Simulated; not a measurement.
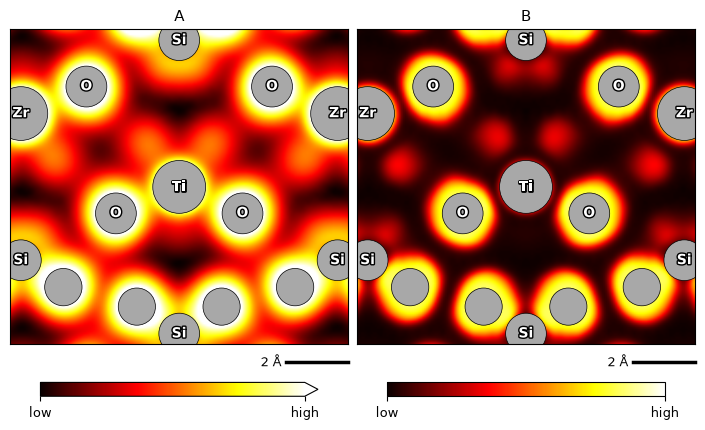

Zr₅TiSi₆O₂₄ (cell with a defect): 2 fields on the (110) plane of the calculation cell, with unlabelled colour scales. Grey discs cover the atomic cores.

Computed without spin polarisation.

These are results of DFT PBE, scalar-relativistic, plane waves, PAW, not measurements.

**Which field does each panel show? The fields are: electron localisation function and valence pseudo-density.**

Panel A: valence pseudo-density. Panel B: electron localisation function. From the grid: Ti–O (2.21 Å): ρ is about 0.4 e/Å³ halfway; the ELF peaks at about 0.85 in the valence shell of O, 0.7 Å from its nucleus, and is about 0.20 at the midpoint; no shared electron pair shows on this line.

Time and hardware: the PBE relaxation behind this (36 atoms in its input) took 16 s of wall time on 8 threads of Arm Neoverse V1, with a peak memory of 1.5 GiB. The host was shared, and the program was a development build.
